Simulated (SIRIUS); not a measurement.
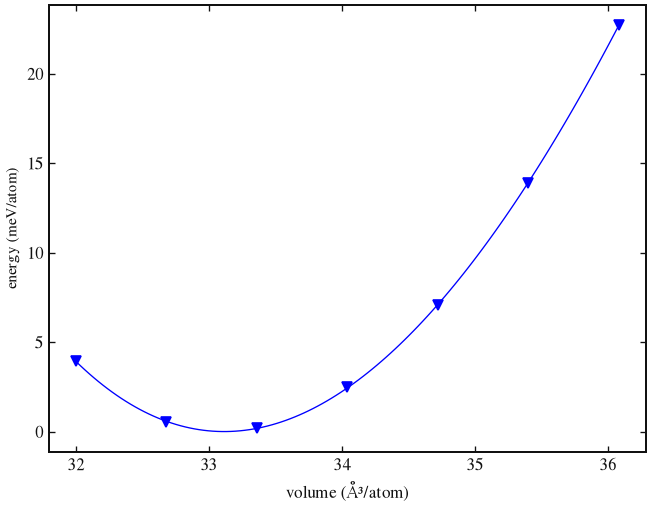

The figure shows the energy against volume for MgI₂, space group P-3m1 (No. 164).

Cell as given: a = 4.140 Å, b = 4.140 Å, c = 6.880 Å, α = 90.00°, β = 90.00°, γ = 120.00°; 3 atoms.

How it was computed, with SIRIUS 7.12.0: all-electron LAPW DFT, no spin polarisation; energies at scaled volumes of the given cell, shape and fractions fixed, counted from the fit's minimum, third-order Birch-Murnaghan fit. Level: PBEsol.

k mesh 8×8×4; occupations Fermi–Dirac; smearing width 0.05 eV; potentials all electron FP LAPW; program settings basis apw+lo standard, gk cutoff 3.41 1/bohr, pw cutoff 20 1/bohr.

The numbers behind the figure:

| volume (Å³/atom) | energy (meV/atom) |
| --- | --- |
| 32.00 | 3.96 |
| 32.68 | 0.51 |
| 33.36 | 0.21 |
| 34.04 | 2.49 |
| 34.72 | 7.07 |
| 35.40 | 13.88 |
| 36.08 | 22.71 |

Keep in mind: the atomic fractions, and in a volume scan the shape, are frozen while scaling, which makes layered, chain and framework solids too stiff.

The PBEsol equation of state behind this (3 atoms in its input) took 21 min of wall time on one thread of Arm Neoverse V1. The host was shared, so the time is rough.
